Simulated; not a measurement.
# Energy of ZrO2 along an even scaling of the cell

System: ZrO2 (I4mm, 3 atoms in the cell).
Method: DFT PBEsol, scalar-relativistic, plane waves, PAW, PAW set soft_1, no spin polarisation.

The 6 runs differ only in the geometry, by an even scaling of the cell at fixed fractional positions. The structure derives from an entry of the Crystallography Open Database.

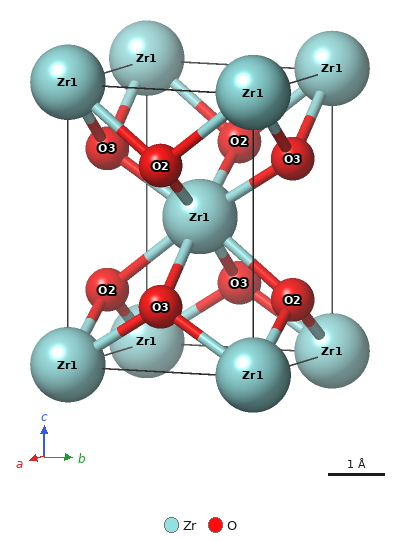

Figure 1. The structure of run 4 (ball-and-stick view of the cell 2 times as large as that of the calculation, set on its symmetry axes, seen slightly off an axis; atoms are numbered from 1 in the order of the input).

**Input of run 4**
```yaml
crystal:
  lattice:
    - [0.0, 2.5531262394, 2.5531262394]
    - [2.5531262394, 0.0, 2.5531262394]
    - [2.5531262394, 2.5531262394, 0.0]
  atoms:
    - { symbol: Zr, position: [-0.0069540799, 0.0069540799, 0.0069540799] }
    - { symbol: O, position: [0.2698253652, 0.2301746348, 0.2301746348] }
    - { symbol: O, position: [0.7698253652, 0.7301746348, 0.7301746348] }
basis:
  ecutwfc: 520.0
kpoints:
  mp_grid: { grid: [8, 8, 8] }
hamiltonian:
  xc: pbesol
  pseudopotentials: { kind: paw, paw: { folder: soft_1 } }
scf:
  occupations: { method: gaussian, width: 0.05 }
output:
  forces: true
  stress: true
  eigenvalues: true
```

Command:
```bash
dft run input.yaml --threads 1 --pin off --max-ram 2048MiB --backend cpu --events-out ev --progress --plain --runs-dir out
```

Run 3 differs from it as follows:
```diff
-    - [0.0, 2.5531262394, 2.5531262394]
-    - [2.5531262394, 0.0, 2.5531262394]
-    - [2.5531262394, 2.5531262394, 0.0]
+    - [0.0, 2.5321097287, 2.5321097287]
+    - [2.5321097287, 0.0, 2.5321097287]
+    - [2.5321097287, 2.5321097287, 0.0]
```

**Results, with one run withheld**

```tsv
run	volume per atom (Å³)	free energy per atom, from the lowest run given (meV)	pressure (GPa)	gap on the mesh (eV)
1	10.032	61.70	25.14	3.47
2	10.556	7.14	8.88	3.34
3	10.823	?	?	?
4	11.095	0.00	−4.08	3.22
5	11.375	12.04	−9.60	3.15
6	11.655	33.22	−14.45	3.09
```

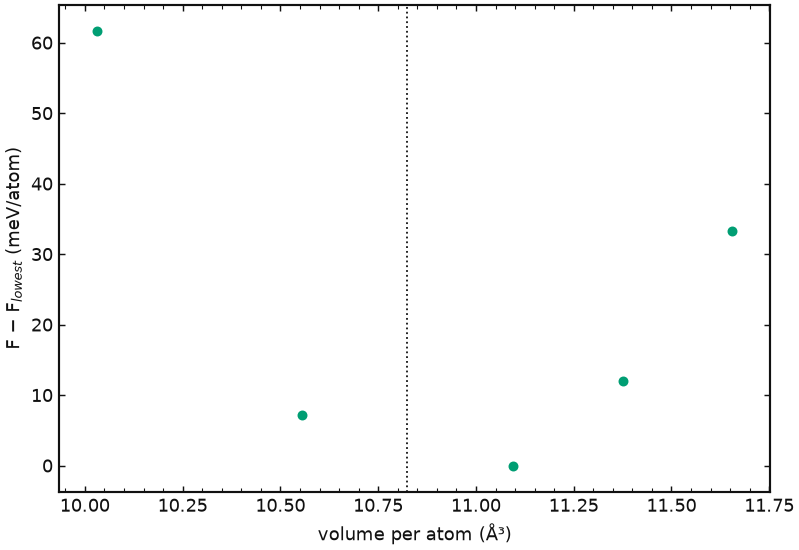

Figure 2. Free energy per atom of the runs given; the dotted line marks run 3.

What should run 3 give?

A cubic polynomial in V^(−2/3) (the Birch–Murnaghan form), fitted to the 5 runs given, misses them by at most 0.02 meV per atom. With x = V^(−2/3) − 0.20321 Å⁻², it reads F = −2.4041 − 73.071 x + 4.6625e+05 x² + 1.9369e+05 x³ (meV per atom). At run 3 it gives −1.85 meV per atom, and the run itself gives −1.84. The slope of the fit gives a pressure −dF/dV of 2.05 GPa there, and the run prints 2.04 GPa. The fit has its minimum at 10.910 Å³ per atom, where V d²F/dV² gives 252 GPa. Cell shape and fractional positions are held, so this is the stiffness under even scaling; the relaxed bulk modulus wasn't computed. The gap on the mesh goes, without turning, from 3.47 eV in run 1 to 3.09 eV in run 6; run 3 has 3.28 eV. These are gaps of this functional on this mesh, which can miss the band edges; they aren't the measured gap.

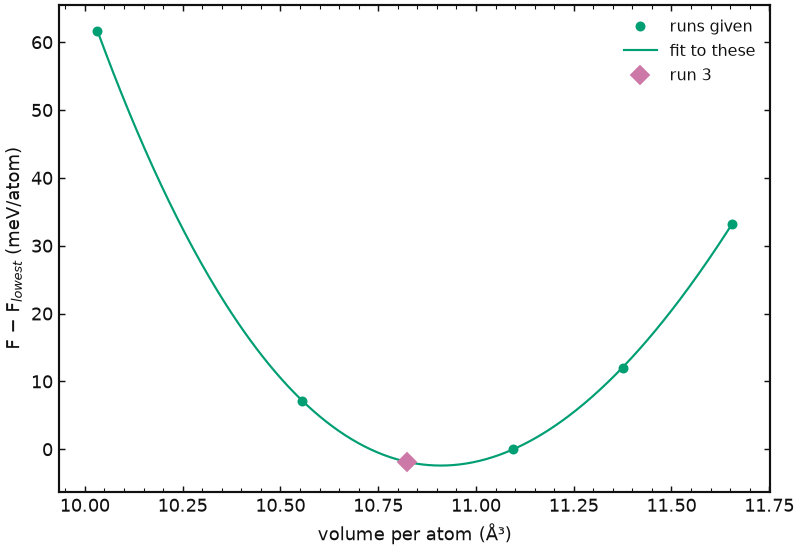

Figure 3. The fit and the withheld run.

**Output, shortened to warnings, some set-up lines, iterations and results (run 3)**
```
Warning: [file] the record states the generating functional pbe (its physics header spells it `PBE`), which answers neither for hamiltonian.xc's functional nor for the pbesol family's — results may be inconsistent (PPs are generated against a specific XC)
Warning: [file] the record states the generating functional pbe (its physics header spells it `PBE`), which answers neither for hamiltonian.xc's functional nor for the pbesol family's — results may be inconsistent (PPs are generated against a specific XC)
Basis set: ecut = 520 eV, 893 PW (Γ), exchange–correlation on 54×54×54 points (8 copies of the dense FFT grid, shifted against one another)
Symmetry: 8 space group operations
k-points: 59 of 512 (time reversal used)
Initial density: superposition of atomic densities (chi_scale 0.1, normalization cell, long waves kept (reshape's long-wave potential 0.00 eV rms))
[...]
SCF iter   1: F=—  HF=-5255.690701 eV  |F-HF|=—  |Δ(HF+E_count)|=         —  Δρ=5.40e-2  dr2=8.61e-1  ethr=3.10e-3  ⟨swp⟩=6.1  Hψ=4639  notcnv=0
SCF iter   2: F=—  HF=-5255.591124 eV  |F-HF|=—  |Δ(HF+E_count)|=   9.96e-2  Δρ=2.43e-2  dr2=1.19e-1  ethr=3.10e-3  ⟨swp⟩=2.2  Hψ=1734  notcnv=0
SCF iter   3: F=—  HF=-5255.613845 eV  |F-HF|=—  |Δ(HF+E_count)|=   2.27e-2  Δρ=5.01e-3  dr2=7.96e-3  ethr=4.96e-4  ⟨swp⟩=2.0  Hψ=1180  notcnv=0
SCF iter   4: F=—  HF=-5255.614737 eV  |F-HF|=—  |Δ(HF+E_count)|=   8.92e-4  Δρ=5.61e-4  dr2=3.89e-5  ethr=3.32e-5  ⟨swp⟩=2.4  Hψ=1387  notcnv=0
SCF iter   5: F=—  HF=-5255.614775 eV  |F-HF|=—  |Δ(HF+E_count)|=   3.79e-5  Δρ=1.23e-4  dr2=1.16e-6  ethr=1.62e-7  ⟨swp⟩=2.6  Hψ=1681  notcnv=0
SCF iter   6: F=-5255.614776 eV  HF=-5255.614776 eV  |F-HF|=1.44e-8  |Δ(HF+E_count)|=   7.68e-7  Δρ=1.14e-5  dr2=2.58e-8  ethr=4.17e-10  ⟨swp⟩=6.8  Hψ=4747  notcnv=0
SCF 1 converged in 6 iterations: F = -5255.614776 eV  dr2 = 2.58e-8
SCF converged after 6 iterations
Free energy (F): -5255.614776 eV
Harris-Foulkes:  -5255.614776 eV  (|F-HF|=1.44e-8)
Internal energy: -5255.614776 eV  (E = F + TS)
E sigma→0 (E₀):  -5255.614776 eV
Fermi energy:    13.911541 eV
--- Per-component energies (eV) ---
  E_band       = -58.877548
  E_kinetic    = 655.808777
  E_local      = -1103.693548  (includes V_loc(G=0)·N_el)
  E_nonlocal   = 178.837659
  E_hartree    = 379.227901
  E_xc         = -297.433224
  E_vxc        = -366.989234  (∫ρ·V_xc dr)
  E_paw        = -3223.180012  (= ΣΔE_a)
  E_vpaw       = -181.300327  (= ΣTr[D̂ρ^β])
  E_aug_tail   = 0.000454  (compensation charges beyond the density's cutoff)
  E_ewald      = -1845.419079
  E_core_change = 0.236297  (= ΣΔE_core)
  E_smearing   = -0.000000  (= −TS)
  E_closure    = 0.000000  (closes the sum)
  Σ components = -5255.614776   (vs F -5255.614776, Δ=0.00e0)
--- Forces (eV/Å), atoms counted from 1 ---
  atom   1  Zr    -0.81402122    -0.00000000     0.00000000
  atom   2  O      0.40699005    -0.00000000    -0.00000000
  atom   3  O      0.40699005    -0.00000000     0.00000000
  max |Σ_I F_I| component: 4.11e-5 eV/Å
--- Stress (GPa, compression-positive) ---
        1.808029       0.000000       0.000000
        0.000000       2.155072       0.000000
        0.000000       0.000000       2.155072
  P = ⅓ Tr σ = 2.0394 GPa (20.394 kbar)
```

The program warns: the PAW datasets were made with another functional.

Time and hardware: 6 timed runs behind this (PBEsol single point; inputs of 3 atoms) took 6.4 to 7.1 s of wall time each (median 6.9 s), on one thread of Arm Neoverse N1. The hosts were shared, and the program was a development build.
